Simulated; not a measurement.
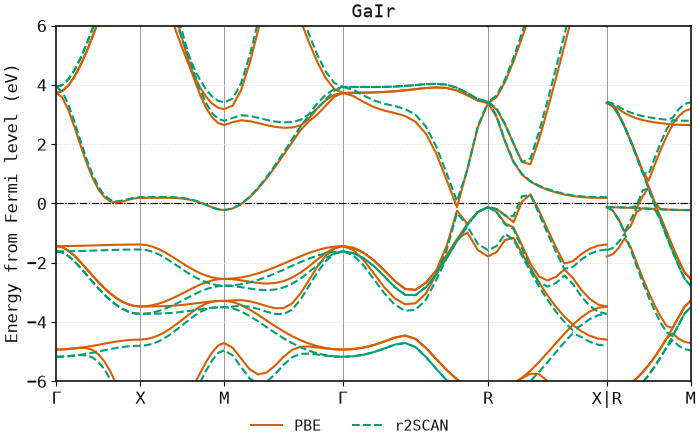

Band structures of GaIr, space group Pm-3m, 2 atoms in the cell, by two methods on the same cell. Each is counted from its own Fermi level.

Question: How do the methods compare?

Answer: Both give a metal. The 5 bands that come within 1 eV of the Fermi level differ by 0.16 eV on average and by 0.46 eV at most (between R and X).

Settings. PBE: DFT PBE, scalar-relativistic, plane waves, PAW, no spin polarisation, 18×18×18 k mesh, 420 eV cutoff. r2SCAN: DFT r2SCAN, scalar-relativistic, plane waves, PAW, no spin polarisation, 18×18×18 k mesh, 500 eV cutoff, Gaussian smearing of 0.1 eV.

Spin-orbit coupling is left out, which matters for Ir.

Time and hardware: of two timed runs behind this (inputs of 2 atoms), the shorter took 27 s of wall time and the longer 44 s, on one thread of Arm Neoverse V1. The hosts were shared with other jobs. The program was a development build.
